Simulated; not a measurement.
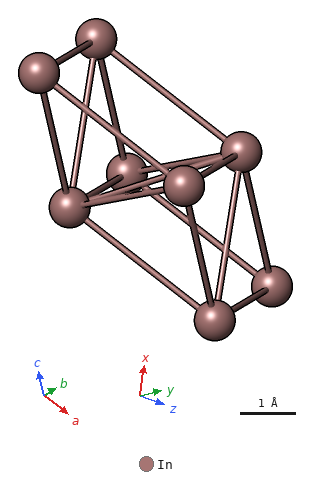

Energy scan for crystalline In (I4/mmm), in which the cell is strained equally along x and y and separately along z, with the atoms kept at their fractional coordinates. x, y and z are the Cartesian axes of the input. The picture shows the reference cell. Style: ball-and-stick. Shown: the cell of the calculation, slightly off an axis.

The calculation used an electronic-structure code, DFT PBEsol, scalar-relativistic, plane waves, PAW. (plane-wave cutoff 420 eV; k-point mesh 20 × 20 × 20; occupations gaussian; smearing width 0.15 eV; no spin polarisation). Energies (free energies at the smearing named) are counted from the cell as listed in its source, which wasn't relaxed.

Input file:
```yaml
crystal:
  lattice:
    - [-1.62615, 1.62615, 2.47395]
    - [1.62615, -1.62615, 2.47395]
    - [1.62615, 1.62615, -2.47395]
  atoms:
    - { symbol: In, position: [0.0, 0.0, 0.0] }
basis:
  ecutwfc: 420
kpoints:
  mp_grid: { grid: [20, 20, 20] }
hamiltonian:
  xc: pbesol
scf:
  occupations: { method: gaussian, width: 0.15 }
output:
  forces: true
  stress: true
  eigenvalues: true
  write_density: true
  write_potential: true
  elf: true
  volumetric_format: npy
```

Command:
```bash
dft run input.yaml --threads 1 --pin off --max-ram 2560MiB --backend cpu --events-out ev --progress --plain --runs-dir out
```

**Predict the energy profile on a grid with rows −0.030, −0.015, 0.000, 0.015, 0.030 and columns −0.030, −0.015, 0.000, 0.015, 0.030 (strain along x and y; strain along z).**

Rows: strain along x and y; columns: strain along z; values in meV/atom.

```csv
,−0.030,−0.015,0.000,0.015,0.030
−0.030,16.6,9.4,4.2,0.7,−0.7
−0.015,3.6,0.3,−1.1,−0.9,0.6
0.000,−1.8,−1.8,0.0,3.4,8.0
0.015,−0.3,2.7,7.1,13.1,20.4
0.030,7.2,12.9,19.8,28.0,37.5
```

In pairs of (strain along x and y; strain along z): the lowest computed points lie at (0.000, −0.030), (0.000, −0.015) (−1.8 meV/atom), the highest at (0.030, 0.030) (37.5 meV/atom). The valley is tilted: raising the in-plane strain is made harder by raising the strain along z. Over the ranges scanned the energy rises more along the first axis, the in-plane strain. The pressure runs from −3.7 GPa at (0.030, 0.030) to 3.7 GPa at (−0.030, −0.030).

Cost: 24 of the runs behind this (PBEsol single point) needed 6.6 to 10 s of wall time each (median 7 s), on one thread of Intel Xeon Platinum 8488C (Sapphire Rapids). The hosts were shared, and the program was a development build.
